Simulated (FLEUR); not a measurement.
**Energy of Na2S along an even scaling of the cell**

System: Na2S (Fm-3m, 3 atoms in the cell).
Method: Kohn-Sham DFT of a periodic cell, PBEsol, all-electron, no spin polarisation (FLEUR MaX-R8.1 (later development tree)).

The 7 runs differ only in the geometry, by an even scaling of the cell at fixed fractional positions. The structure derives from an entry of the Crystallography Open Database.

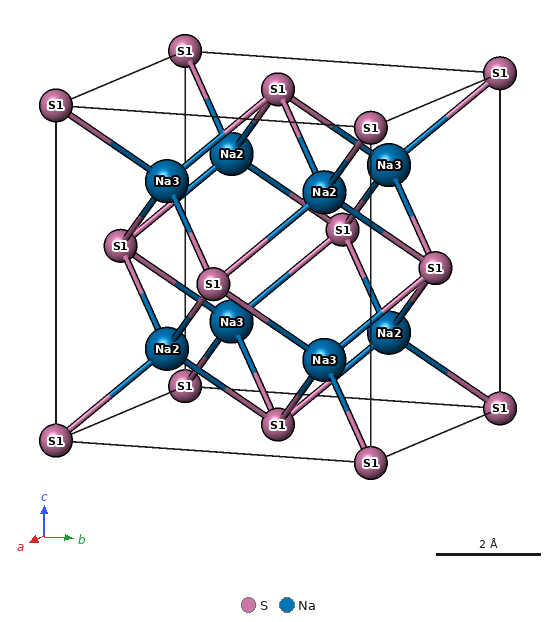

Figure 1. The structure of run 4 (ball-and-stick view of the cell 4 times as large as that of the calculation, set on its symmetry axes, seen slightly off an axis; atoms are numbered from 1 in the order of the input). An atom can appear more than once, as a periodic image.

**Input of run 4**
```
<?xml version="1.0" encoding="UTF-8" standalone="no"?>
<fleurInput fleurInputVersion="0.39">
   <comment>
      Na2S                                                                                                
   </comment>
   <calculationSetup>
      <cutoffs Kmax="4.1" Gmax="12.7" GmaxXC="12.7" numbands="0"/>
      <scfLoop itmax="60" minDistance="0.00001" maxIterBroyd="15" imix="Anderson" alpha="0.05" precondParam="0.0" spinf="2.0" sdNocoIR="T"/>
      <coreElectrons ctail="T" frcor="F" kcrel="0" coretail_lmax="0"/>
      <xcFunctional name="PBEs" relativisticCorrections="F"/>
      <magnetism jspins="1"/>
      <soc l_soc="F" theta="0.0" phi="0.0" spav="F"/>
      <expertModes spex="0" secvar="F"/>
      <geometryOptimization l_f="T" forcealpha="1.0" forcemix="BFGS" epsdisp="0.0005" epsforce="0.0002"/>
      <ldaU l_linMix="F" mixParam="0.05" spinf="1.0"/>
   </calculationSetup>
   <cell>
      <bzIntegration valenceElectrons="24.0" mode="hist" fermiSmearingEnergy="0.00183747">
         <kPointListSelection listName="default-1"/>
         <!-- k-points included here -->
         <xi:include xmlns:xi="http://www.w3.org/2001/XInclude" href="kpts.xml"> </xi:include>
      </bzIntegration>
      <!-- symmetry operations included here -->
      <xi:include xmlns:xi="http://www.w3.org/2001/XInclude" href="sym.xml"> </xi:include>
      <bulkLattice scale="1.0">
         <bravaisMatrix>
            <row-1>    0.0000000000000000     6.1860184688780997     6.1860184688780997</row-1>
            <row-2>    6.1860184688780997     0.0000000000000000     6.1860184688780997</row-2>
            <row-3>    6.1860184688780997     6.1860184688780997     0.0000000000000000</row-3>
         </bravaisMatrix>
      </bulkLattice>
   </cell>
   <atomSpecies>
      <species name="Sulfur (S)" element="S" atomicNumber="16">
         <mtSphere radius="2.41" gridPoints="819" logIncrement="0.014"/>
         <atomicCutoffs lmax="10" lnonsphr="10"/>
         <electronConfig flipSpins="F">
            <coreConfig>(1s1/2) (2s1/2) (2p1/2) (2p3/2)</coreConfig>
            <valenceConfig>(3s1/2) (3p1/2) (3p3/2)</valenceConfig>
            <stateOccupation state="(3p1/2)" spinUp="0.666667" spinDown="0.666667"/>
            <stateOccupation state="(3p3/2)" spinUp="1.333333" spinDown="1.333333"/>
         </electronConfig>
         <energyParameters s="3" p="3" d="3" f="4"/>
         <lo type="SCLO" l="0" n="3" eDeriv="2"/>
         <lo type="SCLO" l="1" n="3" eDeriv="2"/>
         <lo type="SCLO" l="2" n="3" eDeriv="2"/>
         <lo type="SCLO" l="3" n="4" eDeriv="2"/>
      </species>
      <species name="Sodium (Na)" element="Na" atomicNumber="11">
         <mtSphere radius="2.41" gridPoints="819" logIncrement="0.014"/>
         <atomicCutoffs lmax="10" lnonsphr="10"/>
         <electronConfig flipSpins="F">
            <coreConfig>(1s1/2)</coreConfig>
            <valenceConfig>(2s1/2) (2p1/2) (2p3/2) (3s1/2)</valenceConfig>
            <stateOccupation state="(3s1/2)" spinUp="0.500000" spinDown="0.500000"/>
         </electronConfig>
         <energyParameters s="3" p="2" d="3" f="4"/>
         <lo type="SCLO" l="0" n="2" eDeriv="0"/>
         <lo type="HELO" l="1" n="3" eDeriv="0"/>
         <lo type="HELO" l="1" n="3" eDeriv="1"/>
         <lo type="SCLO" l="2" n="3" eDeriv="2"/>
         <lo type="SCLO" l="3" n="4" eDeriv="2"/>
      </species>
   </atomSpecies>
   <atomGroups>
      <atomGroup species="Sulfur (S)">
         <relPos label="                   1">.0000000000 .0000000000 .0000000000</relPos>
         <force calculate="T" relaxXYZ="TTT"/>
      </atomGroup>
      <atomGroup species="Sodium (Na)">
         <relPos label="                   2">-1.000/4.000 -1.000/4.000 -1.000/4.000</relPos>
         <relPos label="                   3">1.000/4.000 1.000/4.000 1.000/4.000</relPos>
         <force calculate="T" relaxXYZ="TTT"/>
      </atomGroup>
   </atomGroups>
   <output dos="F" band="F" slice="F">
      <checks vchk="F" cdinf="F"/>
      <bandDOS minEnergy="-.5*Htr" maxEnergy="0.5*Htr" sigma="0.015" storeEVData="T"/>
      <vacuumDOS vacdos="F" integ="F" star="F" nstars="0" locx1="0.0" locy1="0.0" locx2="0.0" locy2="0.0" nstm="0" tworkf="0.0"/>
      <unfoldingBand unfoldBand="F" supercellX="1" supercellY="1" supercellZ="1"/>
      <plotting iplot="0" polar="F">
         <plot TwoD="T" vec1="  1.0  0.0  0.0" vec2="  0.0  1.0  0.0" vec3="  0.0  0.0  1.0" zero="  0.0  0.0  0.0" file="plot"/>
      </plotting>
      <chargeDensitySlicing numkpt="0" minEigenval="0.0" maxEigenval="0.0" nnne="0" pallst="F"/>
      <specialOutput eonly="F"/>
      <moessbauerParams electricFieldGradient="T" isomerShift="T" coreHyperfine="T" valenceHyperfine="T"/>
      <magneticCircularDichroism mcd="F" energyLo="-10.0" energyUp="0.0"/>
   </output>
  <!-- We include the file relax.xml here to enable relaxations (see documentation) -->
  <xi:include xmlns:xi="http://www.w3.org/2001/XInclude" href="relax.xml"> <xi:fallback/> </xi:include>
</fleurInput>
```

Command:
```bash
inpgen -f crystal.txt -profile fastHighL; mpirun -n 4 fleur_MPI -pe_per_kpt 1
```

Run 2 has the same physical settings and fractional positions; its lattice vectors (Å) are:
```
   0.000000    3.229258    3.229258
   3.229258    0.000000    3.229258
   3.229258    3.229258    0.000000
```

**Results, with one run withheld**

| run | volume per atom (Å³) | free energy per atom, from the lowest run given (meV) | gap on the mesh (eV) |
| --- | --- | --- | --- |
| 1 | 21.982 | 3.68 | 2.56 |
| 2 | 22.450 | ? | ? |
| 3 | 22.918 | 0.00 | 2.43 |
| 4 | 23.385 | 0.89 | 2.36 |
| 5 | 23.853 | 3.35 | 2.30 |
| 6 | 24.321 | 7.23 | 2.24 |
| 7 | 24.789 | 12.36 | 2.18 |

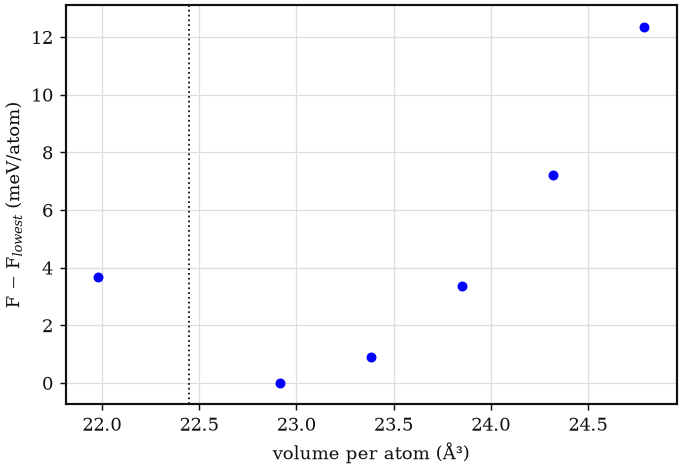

Figure 2. Free energy per atom of the runs given; the dotted line marks run 2.

Fit the runs given and predict run 2.

A cubic polynomial in V^(−2/3) (the Birch–Murnaghan form), fitted to the 6 runs given, misses them by under 0.01 meV per atom. With x = V^(−2/3) − 0.12185 Å⁻², it reads F = 1.4033 − 1311.8 x + 3.0513e+05 x² + 4.9133e+05 x³ (meV per atom). At run 2 it gives 0.86 meV per atom, and the run itself gives 0.86. The fit has its minimum at 22.905 Å³ per atom, where V d²F/dV² gives 29.5 GPa: the bulk modulus at this level, since symmetry fixes the shape and the positions. The gap on the mesh goes, without turning, from 2.56 eV in run 1 to 2.18 eV in run 7; run 2 has 2.49 eV. These are gaps of this functional on this mesh, which can miss the band edges; they aren't the measured gap.

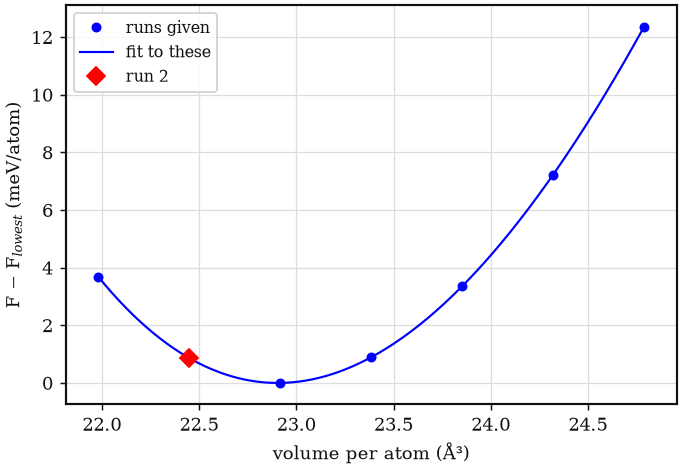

Figure 3. The fit and the withheld run.

**Output (run 2)**
```
Welcome to FLEUR        (www.flapw.de)
      MaX-Release 8.1          (www.max-centre.eu)

 ========== k-point set info ==========
 Selected k-point list: default-1
 k-point list type: mesh
 7 x 7 x 7
 Number of k points: 20

 ------------Calculation Setup---------------------------
 Number of MPI-tasks      :            4
 Number of PE/node        :            4
 Number of OMP-threads    :            1
 Using exactly            1  PE per kpt
 Using exactly            1  PE per kpt
 Using exactly            1  PE per kpt
 Using exactly            1  PE per kpt
 k-points in parallel     :            4
 pe's per k-point         :            1
 No of k-point loops      :            5
 Eigenvalue solver        :       lapack
 Number of basis functions:          646
 Approximate size of matrices (H+S) per k-point:         0.006 GB
 --------------------------------------------------------

 Iteration:     1   Distance:       6.21510834 me/bohr^3

 Iteration:     2   Distance:       5.44722559 me/bohr^3

 Iteration:     3   Distance:       2.19081227 me/bohr^3

 Iteration:     4   Distance:       1.34398095 me/bohr^3

 Iteration:     5   Distance:       0.55894749 me/bohr^3

 Iteration:     6   Distance:       0.36304610 me/bohr^3

 Iteration:     7   Distance:       0.08646275 me/bohr^3

 Iteration:     8   Distance:       0.02546418 me/bohr^3

 Iteration:     9   Distance:       0.02124954 me/bohr^3

 Iteration:    10   Distance:       0.00158247 me/bohr^3

 Iteration:    11   Distance:       0.00125912 me/bohr^3

 Iteration:    12   Distance:       0.00019426 me/bohr^3

 Iteration:    13   Distance:       0.00015921 me/bohr^3

 Iteration:    14   Distance:       0.00001072 me/bohr^3

 Iteration:    15   Distance:       0.00000065 me/bohr^3

 ********************************************************************
 Run finished successfully
 Stop message:
   all done
 ********************************************************************
```

Wall-clock times with 3 atoms in the input: PBEsol equation of state (6 runs), 18 to 21 s each; PBEsol single point, 24 s. They ran on 4 MPI ranks of Arm Neoverse V1. This isn't a like-for-like benchmark. The hosts were shared with other jobs, which can slow a run.
